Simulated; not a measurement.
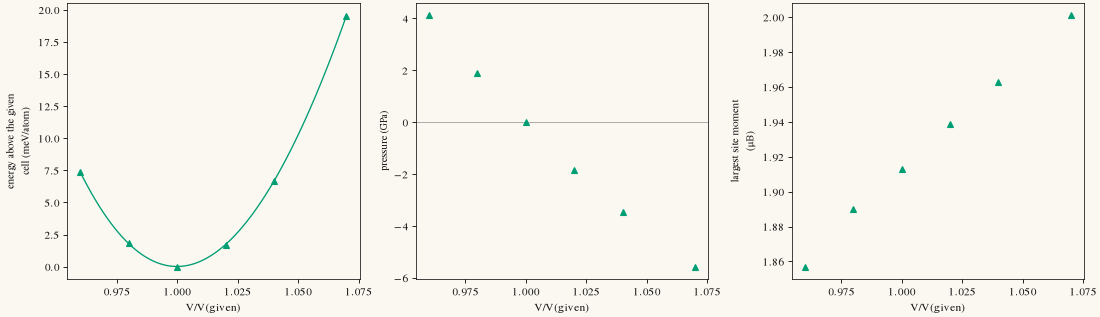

Method: plane-wave density functional theory, PAW datasets, Gaussian smearing 0.05 eV: equation of state, the given cell scaled in volume with shape and atoms relaxed at each volume (as far as symmetry leaves them free); third-order Birch-Murnaghan fit. Level: r2SCAN, collinear spin.

PAW set soft_2; wave cutoff 500 eV; k mesh 8×8×8; symmetry use detected.

Cell as given: a = 5.055 Å, b = 5.055 Å, c = 5.055 Å, α = 60.00°, β = 60.00°, γ = 60.00°; 6 atoms.

Caption: Energy above the given cell, pressure and largest site moment against V/V(given) for Ti₂Co, space group Fd-3m (No. 227).

V(given) is 15.23 Å³/atom.

A third-order Birch–Murnaghan fit gives V0 = 15.22 Å³/atom, B0 = 91.8 GPa. The energy above the given cell is 7.34 meV/atom at V/V(given) 0.96 and 19.56 meV/atom at 1.07; the lowest computed point is at V/V(given) 1.00 (0.00 meV/atom). The pressure falls from 4.116 GPa at V/V(given) 0.96 to −5.563 GPa at 1.07, and changes sign near 1.00. The largest site moment rises from 1.857 μB at V/V(given) 0.96 to 2.001 μB at 1.07. The solid is metallic at every point.

Note: not tested for a lower state.

Run times: 6 of the runs behind this (inputs of 6 atoms) took 29 s to 2 min of wall time each (median 87 s), on 4 threads of Arm Neoverse V1. Launch command: `dft run input.yaml --threads 4 --pin off --max-ram 7168MiB --backend cpu --events-out ev --progress --plain --runs-dir out`. The hosts were shared, and the program was a development build.
